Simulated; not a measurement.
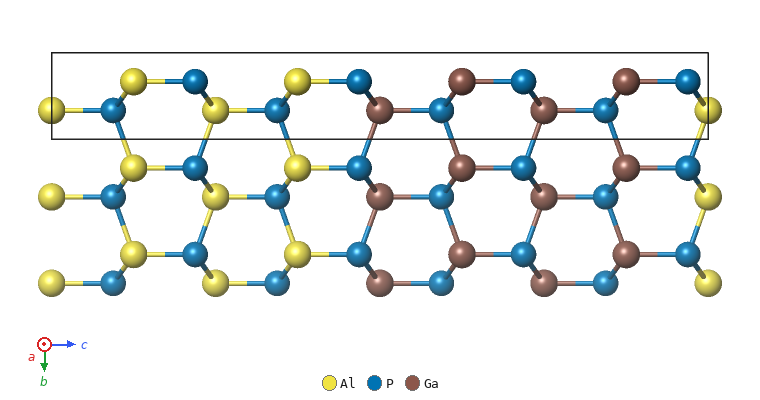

Projection along an edge of the hexagonal mesh, stacking direction c to the right. Every atom sits on one of the three columns of the mesh; call them A, B, C in the order in which they first turn up. The sequence starts with the first layer at or above the cell's origin.

AlGaP2. Coordinates: the end point of a relaxation with the program, DFT PBE, scalar-relativistic, plane waves, PAW.

Give the sequence of layers in one repeat, with element and column.

Al(A) – P(A) – Al(B) – P(B) – Al(A) – P(A) – Al(B) – P(B) – Ga(A) – P(A) – Ga(B) – P(B) – Ga(A) – P(A) – Ga(B) – P(B) (16 layers in 25.56 Å).

How are the P layers alone stacked?

P layers alone: ABABABAB, the hexagonal close-packed type.

Which positions between or in the P layers do the other atoms fill?

Al: four tetrahedral sites; Ga: four tetrahedral sites in each hexagonal cell.

Cost: the PBE cell relaxation behind this (16 atoms in its input) took 2 min of wall time on 2 threads of Arm Neoverse V1, with a peak memory of 0.78 GiB. The host was shared with other jobs. The program was a development build.
